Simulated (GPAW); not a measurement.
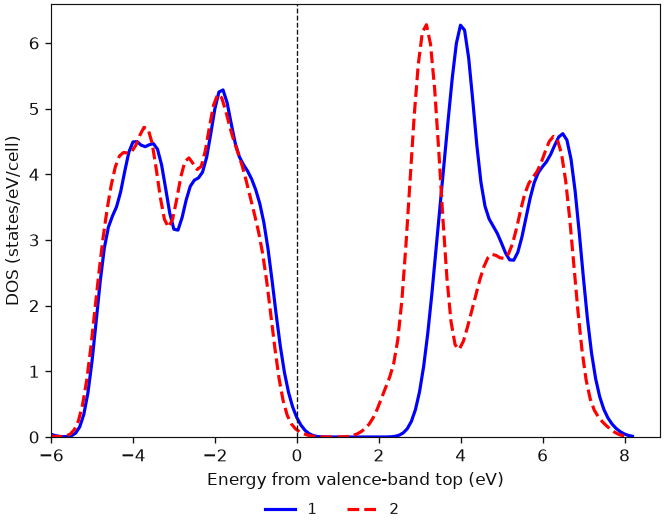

Total densities of states of TiPbO3, space group P4mm (No. 99), 5 atoms in the cell (a = 3.880 Å, c = 4.286 Å (tetragonal axes)), by two methods on the same cell. The DOS curves are built from the levels of the k mesh with Gaussians 0.55 eV wide, which also blur the band edges; ripples of that width can come from the mesh. Each is counted from its own valence-band top.

> Which curve is which? The methods: RPBE+U (5 eV), RPBE.

1 is RPBE+U (5 eV); 2 is RPBE. RPBE+U (5 eV) gives a gap of 2.88 eV and RPBE gives a gap of 1.77 eV.

Settings. RPBE+U (5 eV): RPBE with D3(BJ) dispersion, Ti d U = 5 eV, PAW data sets generated in the run's folder for this functional, no spin polarisation, no spin-orbit coupling, 7×7×6 k mesh, 800 eV cutoff, Fermi-Dirac smearing of 0.05 eV (GPAW). RPBE: PAW data sets generated in the run's folder for this functional, collinear spin, random start that ends with little or no moment, no spin-orbit coupling, 6×6×6 k mesh, 800 eV cutoff, Fermi-Dirac smearing of 0.05 eV (GPAW 26.7.0).

Gaps are the smallest over all k points computed. The cell is at 8 GPa in RPBE and −10 GPa in RPBE+U (5 eV). Spin-orbit coupling is left out, which matters for Pb. The cell is a database's computed one. An odd mesh through Γ misses points on the zone boundary, where band edges often lie.

Time and hardware: of two timed runs behind this (inputs of 5 atoms), the shorter took 2 min of wall time and the longer 4.4 min, on one thread of Arm Neoverse V1. Among them: RPBE+D3(BJ)+U single point, 2 min. The hosts were shared, so the times are rough.
